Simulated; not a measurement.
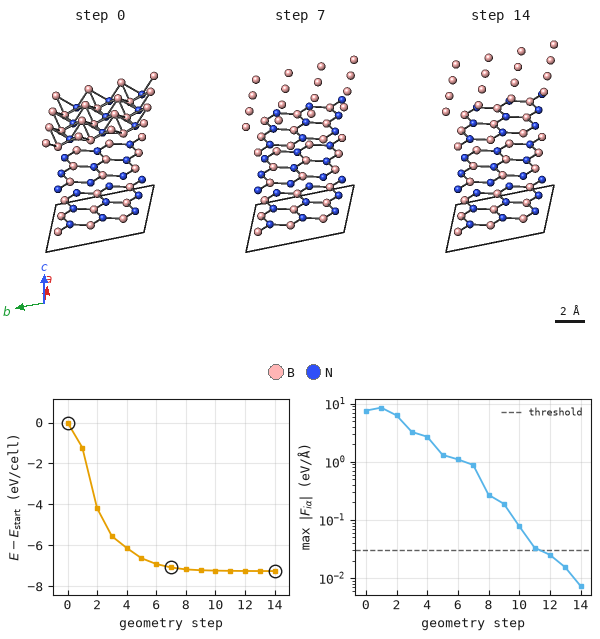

Frames of a constrained relaxation of a slab of composition B₄N₃ (cut from the P6_3/mmc phase), marked on the history of the run. The picture is a ball-and-stick view of the 3 × 3 repeat of the cell, outlined in the plane, without the vacuum, seen from a free direction.

Case: B put at a hollow N-B site. The slab is the (0 0 1) face of BN with B on it. 2 atoms are held fixed.

Method: DFT PBE+D3(BJ), scalar-relativistic, plane waves, PAW.

The input:
```yaml
crystal:
  lattice:
    - [2.506438148, 0.0, 0.0]
    - [-1.253219074, 2.1706391092, 0.0]
    - [0.0, 0.0, 25.616846055]
  atoms:
    - { symbol: B, position: [0.3333333333, 0.6666666667, 0.3318129008] }
    - { symbol: "N", position: [0.6666666667, 0.3333333333, 0.3318129008] }
    - { symbol: B, position: [0.6666666667, 0.3333333333, 0.4609631881] }
    - { symbol: "N", position: [0.3333333333, 0.6666666667, 0.4609631881] }
    - { symbol: B, position: [0.3333333333, 0.6666666667, 0.5901134754] }
    - { symbol: "N", position: [0.6666666667, 0.3333333333, 0.5901134754] }
    - { symbol: B, position: [0.0, 0.0, 0.6236851336], spin: 1.0 }
basis:
  ecutwfc: 420
kpoints:
  mp_grid: { grid: [12, 12, 1] }
hamiltonian:
  xc: pbe
  dispersion: d3bj
scf:
  occupations: { method: gaussian, width: 0.05 }
output:
  forces: true
  eigenvalues: true
  populations: true
  write_density: true
  write_potential: true
  elf: true
  volumetric_format: npy
magnetization:
  spin_polarized: true
relax:
  adjacent_minimum: "off"
  f_tol: 0.03
  max_steps: 70
  constraints: [{ sites: [0, 1] }]
efield:
  axis: 3
  dipole_correction: true
  ramp_width: 0.04
```

Command:
```bash
dft run input.yaml --threads 1 --pin off --max-ram 2560MiB --backend cpu --events-out ev --progress --plain --runs-dir out
```

Q: What happens along the run?

A: Over 14 geometry steps the energy falls by 7.248 eV per cell of the calculation. Largest force component: 7.6 eV/Å at the start, 0.0073 eV/Å at the end. The largest move is that of B7, 2.44 Å along the normal (+c). By element the largest moves are B 2.44 Å, N 0.02 Å. The cell doesn't change. Some distances before and after: N6–B7 1.683 → 3.587 Å, B5–B7 1.683 → 3.584 Å. Near contacts open: B5–B7 (1.68 → 3.58 Å), N6–B7 (1.68 → 3.59 Å). The program noted that the starting moments weren't kept. The run took 2.3 min on 1 thread of AMD EPYC 9R45 96-Core Processor (Zen 5), on a shared host, peak memory 0.44 GiB. From step 0 to 7: B7 moves most (1.26 Å), energy −7.074 eV per cell of the calculation. From step 7 to 14: B7 moves most (1.18 Å), energy −0.174 eV per cell of the calculation.

```
step  E − E(0), meV/atom  largest force component, eV/Å
   0                0.00                         7.6012
   1             -174.69                         8.5497
   2             -597.89                         6.2924
   3             -792.74                         3.2648
   4             -874.28                         2.7035
   5             -946.01                         1.3171
   6             -986.45                         1.1016
   7            -1010.59                         0.8829
   8            -1023.91                         0.2708
   9            -1029.63                         0.1895
  10            -1032.48                         0.0781
  11            -1034.03                         0.0334
  12            -1034.93                         0.0251
  13            -1035.38                         0.0153
  14            -1035.48                         0.0073
```

Limits of the set-up: the periodic images lie only 2.5 Å apart, so the values are limited by the cell's size.
